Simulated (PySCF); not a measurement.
## Single-point calculation of Cu

System: Cu (Fm-3m, 1 atom in the cell).
Method: Kohn-Sham DFT of a periodic cell in Gaussian orbitals, PBEsol, DZVP-MOLOPT-SR/GTH-PBE, no spin polarisation (PySCF 2.14.0).

The structure derives from an entry of the Crystallography Open Database. It belongs to a series of runs on one base structure; here: volume scaled by 1.0.

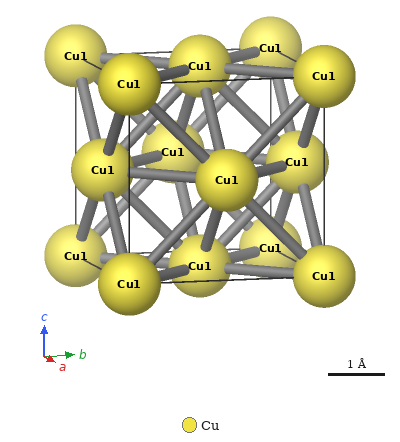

The structure as given in the input (ball-and-stick view of the cell 4 times as large as that of the calculation, set on its symmetry axes, seen slightly off an axis; atoms are numbered from 1 in the order of the input). An atom can appear more than once, as a periodic image.

### Input file
```python
import json
import numpy as np
from pyscf.pbc import gto, scf, dft, df
from pyscf.pbc.tools import pyscf_ase
from ase.io import read

atoms = read('Cu.xyz')
cell = pyscf_ase.cell_from_ase(atoms)
cell.basis = 'DZVP-MOLOPT-SR-GTH-q11'
cell.pseudo = 'GTH-PBE-q11'
cell.ke_cutoff = 174  # hartree
cell.exp_to_discard = 0.02
cell.precision = 1e-08
cell.max_memory = 5880  # MB
cell.verbose = 4
cell.build()

res = {}
kpts = cell.make_kpts([2, 2, 2])
mf = dft.KRKS(cell, kpts, xc='pbesol')
mf = mf.multigrid_numint()
mf = mf.smearing(sigma=0.00183747, method='fermi')  # hartree
mf.conv_tol = 1e-07
mf.max_cycle = 60

atoms.calc = pyscf_ase.PySCF(method=mf)
print('ASE energy = %.8f eV' % atoms.get_potential_energy())
mf = atoms.calc.method_scan
res.update(converged=bool(mf.converged), e_tot=mf.e_tot, nelec=cell.nelectron, nao=cell.nao, mesh=list(map(int, cell.mesh)), a=cell.lattice_vectors().tolist(), coords=cell.atom_coords().tolist(),
           mo_energy=[np.real(x).tolist() for x in mf.mo_energy], mo_occ=[np.real(x).tolist() for x in mf.mo_occ])
res.update(e_free=mf.e_free, e_zero=mf.e_zero)
res.update(kpts=cell.get_scaled_kpts(kpts).tolist())
res['parts'] = {k: float(np.real(v)) for k, v in mf.scf_summary.items() if np.isscalar(v)}
json.dump(res, open('results.json', 'w'))
if not mf.converged:
    raise SystemExit('SCF not converged')

print('levels (eV)')
for i, kp in enumerate(res['kpts'][:40]):
    print('k %7.4f %7.4f %7.4f  ' % tuple(kp), ' '.join('%.3f' % (x * 27.211386) for x in res['mo_energy'][i][:11]))

# Mulliken populations
dm, s = np.asarray(mf.make_rdm1()), np.asarray(mf.get_ovlp())
sites = cell.aoslice_by_atom()[:, 2:]
tot = np.einsum('kij,kji->i', dm, s).real / len(kpts)
res['mulliken'] = [cell.atom_charge(i) - tot[a0:a1].sum() for i, (a0, a1) in enumerate(sites)]
print('Mulliken charges', np.round(res['mulliken'], 5))
res['done'] = True
json.dump(res, open('results.json', 'w'))
```

### File Cu.xyz
```
1
Lattice="0.0000000000 1.8075000000 1.8075000000 1.8075000000 0.0000000000 1.8075000000 1.8075000000 1.8075000000 0.0000000000" Properties=species:S:1:pos:R:3 pbc="T T T"
Cu     0.0000000000      0.0000000000      0.0000000000
```

Run as:
```bash
OMP_NUM_THREADS=4 python -u run.py > log
```

### Output
```
UserWarning: Electron number 11 and spin 0 are not consistent in cell

  warnings.warn('Electron number %d and spin %d are not consistent '
Discarded 0 diffused primitive functions, 0 contracted functions

PySCF version 2.14.0

[INPUT] verbose = 4
[INPUT] num. atoms = 1
[INPUT] num. electrons = 11
[INPUT] charge = 0
[INPUT] spin (= nelec alpha-beta = 2S) = 0
[INPUT] symmetry False subgroup None
[INPUT] Mole.unit = angstrom
[INPUT] Symbol           X                Y                Z      unit          X                Y                Z       unit  Magmom
[INPUT]  1 Cu     0.000000000000   0.000000000000   0.000000000000 AA    0.000000000000   0.000000000000   0.000000000000 Bohr   0.0

nuclear repulsion = -40.604529392078
number of shells = 4
number of NR pGTOs = 96
number of NR cGTOs = 25
basis = DZVP-MOLOPT-SR-GTH-q11
ecp = {}
lattice vectors  a1 [0.000000000, 3.415679970, 3.415679970]
                 a2 [3.415679970, 0.000000000, 3.415679970]
                 a3 [3.415679970, 3.415679970, 0.000000000]
dimension = 3
low_dim_ft_type = None
Cell volume = 79.7006
exp_to_discard = 0.02
rcut = 33.04365434802174 (nimgs = [9 9 9])
precision = 1e-08
pseudo = GTH-PBE-q11
ke_cutoff = 174
    = [31 31 31] mesh (29791 PWs)
Create scanner for <class 'pyscf.pbc.scf.smearing.SmearingKRKS'>
Set new lattice vectors
[[0.     1.8075 1.8075]
 [1.8075 0.     1.8075]
 [1.8075 1.8075 0.    ]]
New geometry
   1 Cu     0.000000000000   0.000000000000   0.000000000000 AA    0.000000000000   0.000000000000   0.000000000000 Bohr
Discarded 0 diffused primitive functions, 0 contracted functions

******** <class 'pyscf.scf.hf.SmearingKRKS_Scanner'> ********
method = SmearingKRKS_Scanner
initial guess = minao
damping factor = 0
level_shift factor = 0
DIIS = <class 'pyscf.scf.diis.CDIIS'>
diis_start_cycle = 1
diis_space = 8
diis_damp = 0
SCF conv_tol = 1e-07
SCF conv_tol_grad = None
SCF max_cycles = 60
direct_scf = True
direct_scf_tol = 1e-13

******** PBC SCF flags ********
N kpts = 8
Exchange divergence treatment (exxdiv) = ewald
    madelung (= occupied orbital energy shift) = 0.33557462307502445
    Total energy shift due to Ewald probe charge = -1/2 * Nelec*madelung = -1.84566042691
Smearing method = fermi
DF object = <pyscf.pbc.df.fft.FFTDF object>
XC functionals = pbesol
small_rho_cutoff = 0
Uniform grid, mesh = [31 31 31]
Set gradient conv threshold to 0.000316228
nelec by numeric integration = 10.999999999999853
init E= -48.1097915546681
    sigma = 0.00183747  Optimized mu = 0.465353783633  entropy = 0.749775016953
nelec by numeric integration = 11.000000000000039
    Total E(T) = -47.9094130217097  Free energy = -47.9107907108101  E0 = -47.9101018662599
cycle= 1 E= -47.9094130217097  delta_E=  0.2  |g|= 0.536  |ddm|= 4.59
    sigma = 0.00183747  Optimized mu = 0.435734433662  entropy = 0.56233282136
nelec by numeric integration = 11.000000000000027
    Total E(T) = -47.8324527682077  Free energy = -47.833486037897  E0 = -47.8329694030523
cycle= 2 E= -47.8324527682077  delta_E= 0.077  |g|= 1.17  |ddm|= 4.05
    sigma = 0.00183747  Optimized mu = 0.433480281786  entropy = 0.564486664045
nelec by numeric integration = 11.00000000000003
    Total E(T) = -47.9277675499129  Free energy = -47.9288047772234  E0 = -47.9282861635681
cycle= 3 E= -47.9277675499129  delta_E= -0.0953  |g|= 0.223  |ddm|= 2.81
    sigma = 0.00183747  Optimized mu = 0.437178129771  entropy = 0.826431923373
nelec by numeric integration = 11.000000000000039
    Total E(T) = -47.9258695192533  Free energy = -47.9273880631195  E0 = -47.9266287911864
cycle= 4 E= -47.9258695192533  delta_E= 0.0019  |g|= 0.238  |ddm|= 0.903
    sigma = 0.00183747  Optimized mu = 0.432757261579  entropy = 0.562541706027
nelec by numeric integration = 11.00000000000003
    Total E(T) = -47.9262177458222  Free energy = -47.9272513993308  E0 = -47.9267345725765
cycle= 5 E= -47.9262177458222  delta_E= -0.000348  |g|= 0.268  |ddm|= 0.967
    sigma = 0.00183747  Optimized mu = 0.43272699809  entropy = 0.567036043941
nelec by numeric integration = 11.000000000000027
    Total E(T) = -47.9281751948407  Free energy = -47.9292171065603  E0 = -47.9286961507005
cycle= 6 E= -47.9281751948407  delta_E= -0.00196  |g|= 0.21  |ddm|= 0.17
    sigma = 0.00183747  Optimized mu = 0.450704130925  entropy = 0.756103815953
nelec by numeric integration = 11.000000000000039
    Total E(T) = -47.9178012364322  Free energy = -47.9191905545109  E0 = -47.9184958954715
cycle= 7 E= -47.9178012364322  delta_E= 0.0104  |g|= 0.405  |ddm|= 1.17
    sigma = 0.00183747  Optimized mu = 0.433025880638  entropy = 0.562331090239
nelec by numeric integration = 11.000000000000025
    Total E(T) = -47.9066964537283  Free energy = -47.9077297202367  E0 = -47.9072130869825
cycle= 8 E= -47.9066964537283  delta_E= 0.0111  |g|= 0.59  |ddm|= 2.06
    sigma = 0.00183747  Optimized mu = 0.452546251537  entropy = 0.755707158829
nelec by numeric integration = 11.00000000000003
    Total E(T) = -47.9168011007047  Free energy = -47.9181896899378  E0 = -47.9174953953213
cycle= 9 E= -47.9168011007047  delta_E= -0.0101  |g|= 0.422  |ddm|= 2.11
    sigma = 0.00183747  Optimized mu = 0.440938772608  entropy = 0.773512035581
nelec by numeric integration = 11.000000000000034
    Total E(T) = -47.9226623847231  Free energy = -47.9240836898831  E0 = -47.9233730373031
cycle= 10 E= -47.9226623847231  delta_E= -0.00586  |g|= 0.308  |ddm|= 0.327
    sigma = 0.00183747  Optimized mu = 0.434565692747  entropy = 0.858855786634
nelec by numeric integration = 11.000000000000037
    Total E(T) = -47.9303652893992  Free energy = -47.9319434111414  E0 = -47.9311543502703
cycle= 11 E= -47.9303652893992  delta_E= -0.0077  |g|= 0.104  |ddm|= 0.398
    sigma = 0.00183747  Optimized mu = 0.432858339341  entropy = 0.667224125215
nelec by numeric integration = 11.000000000000034
    Total E(T) = -47.9305832093373  Free energy = -47.9318092136507  E0 = -47.931196211494
cycle= 12 E= -47.9305832093373  delta_E= -0.000218  |g|= 0.112  |ddm|= 0.46
    sigma = 0.00183747  Optimized mu = 0.432998394865  entropy = 0.706636078653
nelec by numeric integration = 11.00000000000003
    Total E(T) = -47.931035109224  Free energy = -47.9323335318194  E0 = -47.9316843205217
cycle= 13 E= -47.931035109224  delta_E= -0.000452  |g|= 0.0841  |ddm|= 0.0548
    sigma = 0.00183747  Optimized mu = 0.433198199813  entropy = 0.74960330448
nelec by numeric integration = 11.00000000000003
    Total E(T) = -47.9314048780797  Free energy = -47.9327822516636  E0 = -47.9320935648716
cycle= 14 E= -47.9314048780797  delta_E= -0.00037  |g|= 0.0506  |ddm|= 0.0695
    sigma = 0.00183747  Optimized mu = 0.43345337588  entropy = 0.789710309371
nelec by numeric integration = 11.000000000000034
    Total E(T) = -47.9315721546298  Free energy = -47.9330232236319  E0 = -47.9322976891308
cycle= 15 E= -47.9315721546298  delta_E= -0.000167  |g|= 0.0133  |ddm|= 0.0801
    sigma = 0.00183747  Optimized mu = 0.433579608107  entropy = 0.804804995232
nelec by numeric integration = 11.00000000000003
    Total E(T) = -47.9315611820951  Free energy = -47.9330399871297  E0 = -47.9323005846124
cycle= 16 E= -47.9315611820951  delta_E= 1.1e-05  |g|= 0.00338  |ddm|= 0.0363
    sigma = 0.00183747  Optimized mu = 0.43355515193  entropy = 0.802088322744
nelec by numeric integration = 11.000000000000032
    Total E(T) = -47.9315673288747  Free energy = -47.9330411421051  E0 = -47.9323042354899
cycle= 17 E= -47.9315673288747  delta_E= -6.15e-06  |g|= 0.000232  |ddm|= 0.00687
    sigma = 0.00183747  Optimized mu = 0.433553302933  entropy = 0.801880333728
nelec by numeric integration = 11.000000000000034
    Total E(T) = -47.9315677165179  Free energy = -47.9330411475747  E0 = -47.9323044320463
cycle= 18 E= -47.9315677165179  delta_E= -3.88e-07  |g|= 5.94e-06  |ddm|= 0.000519
    sigma = 0.00183747  Optimized mu = 0.433553339229  entropy = 0.801884462621
nelec by numeric integration = 11.000000000000032
    Total E(T) = -47.9315677089345  Free energy = -47.933041147578  E0 = -47.9323044282563
cycle= 19 E= -47.9315677089345  delta_E= 7.58e-09  |g|= 1.23e-06  |ddm|= 1.03e-05
    sigma = 0.00183747  Optimized mu = 0.433553469199  entropy = 0.801899604345
```

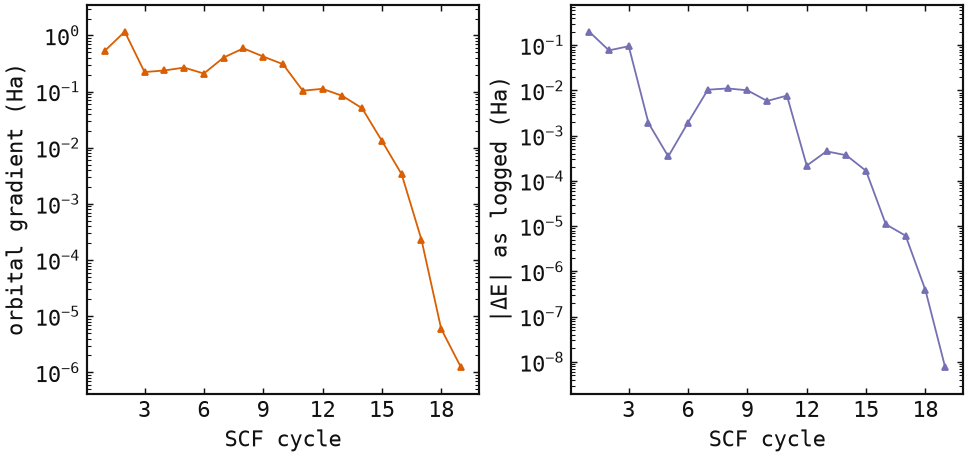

Convergence of the self-consistent field: orbital gradient and size of the energy change against the SCF cycle. The residual comes down, with one marked jump up, by a factor of about 2, at step 2.

```
nelec by numeric integration = 11.000000000000037
    Total E(T) = -47.9315676810859  Free energy = -47.9330411475519  E0 = -47.9323044143189
Extra cycle  E= -47.9315676810859  delta_E= 2.78e-08  |g|= 1.61e-05  |ddm|= 3.78e-05
converged SCF energy = -47.9315676810859
ASE energy = -1304.28439071 eV
levels (eV)
k  0.0000  0.0000  0.0000   3.331 10.044 10.044 10.044 10.895 10.895 39.338 39.339 39.339 39.961 45.029
k -0.0000 -0.0000  0.5000   7.852 10.002 10.003 11.498 11.498 11.716 16.765 35.195 35.195 39.461 42.627
k  0.0000  0.5000 -0.0000   7.852 10.002 10.003 11.498 11.498 11.716 16.765 35.195 35.195 39.461 42.627
k  0.0000  0.5000  0.5000   8.079 8.589 11.472 11.654 11.654 14.230 20.239 26.118 26.118 32.823 36.602
k  0.5000  0.0000  0.0000   7.852 10.002 10.003 11.498 11.498 11.716 16.765 35.195 35.195 39.461 42.627
k  0.5000  0.0000  0.5000   8.079 8.589 11.472 11.654 11.654 14.230 20.239 26.118 26.118 32.823 36.602
k  0.5000  0.5000  0.0000   8.079 8.589 11.472 11.654 11.654 14.230 20.239 26.118 26.118 32.823 36.602
k  0.5000  0.5000  0.5000   7.851 10.002 10.002 11.498 11.498 11.717 16.765 35.196 35.196 39.462 42.626
Mulliken charges [-0.]
```

### Summary

```tsv
quantity	value
outcome	converged
space group (tolerance 0.01 Å)	Fm-3m (225)
electrons treated	11
free energy	−1304.3245 eV
total energy	−1304.2844 eV
Fermi energy	11.798 eV
gap on the k-point mesh	none (metallic)
hardware	4 threads of AMD EPYC (Zen 3), 192 GiB of memory available, shared host
wall time	2 min (CPU time 7.9 min)
peak memory	0.26 GiB
```

### Remarks

Points of doubt noted for this run: coarse mesh. The k-point mesh is coarse for a cell of this size, so the results may not be converged.
